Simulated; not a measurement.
```
Ag I
1.0
     6.03686    0.00000    0.00000
     0.00000    6.03686    0.00000
     0.00000    0.00000    6.03686
Ag I
4 4
Direct
  0.00000 0.00000 0.00000
  0.50000 0.50000 0.00000
  0.50000 0.00000 0.50000
  0.00000 0.50000 0.50000
  0.50000 0.00000 0.00000
  0.00000 0.50000 0.00000
  0.00000 0.00000 0.50000
  0.50000 0.50000 0.50000
```

Space group Fm-3m; a structure from a database of computed crystals, not necessarily the ambient phase; changed on purpose from its base cell (functional r2SCAN, strained and moved within the space group).

Level of theory: DFT r2SCAN, scalar-relativistic, plane waves, PAW.

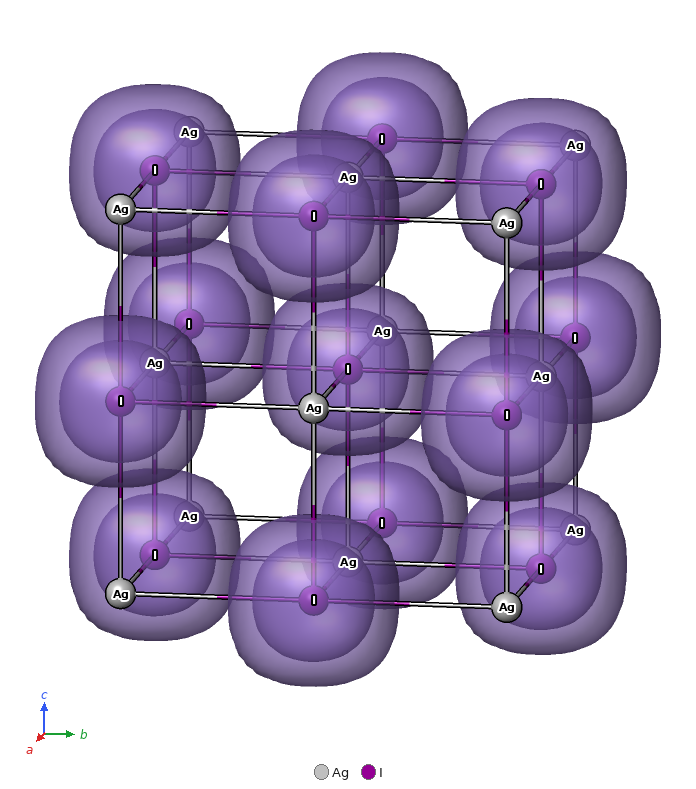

AgI. Isosurface of the electron localisation function at 0.65 (purple), seen slightly off an axis. Only the valence region is drawn (cores and ρ < 0.01 e/Å³ removed). Sticks mark near contacts.

In a PAW calculation such maps are meaningful between the atoms, not at the nuclei.

**Describe the localisation domains.**

The surface consists of four regions wrapped around I (the valence shell of each), counted in one cell of 8 atoms. Regions shared between cells count once. Profiles from the grid: Ag–I (3.02 Å): the ELF is about 0.30 at the midpoint and 0.10 at its lowest between the atoms.

**Metal or insulator at this level of theory?**

It is gapped, with a Kohn–Sham gap of 1.1 eV on the k-point mesh (the band edges may lie off the mesh, which would make the gap smaller).

The r2SCAN single point behind this (2 atoms in its input) took 12 s of wall time on one thread (processor not recorded). Command: `dft run input.yaml --threads 1 --pin off --max-ram 1331MiB --backend cpu --events-out ev --progress --plain --runs-dir out`. The program was a development build.
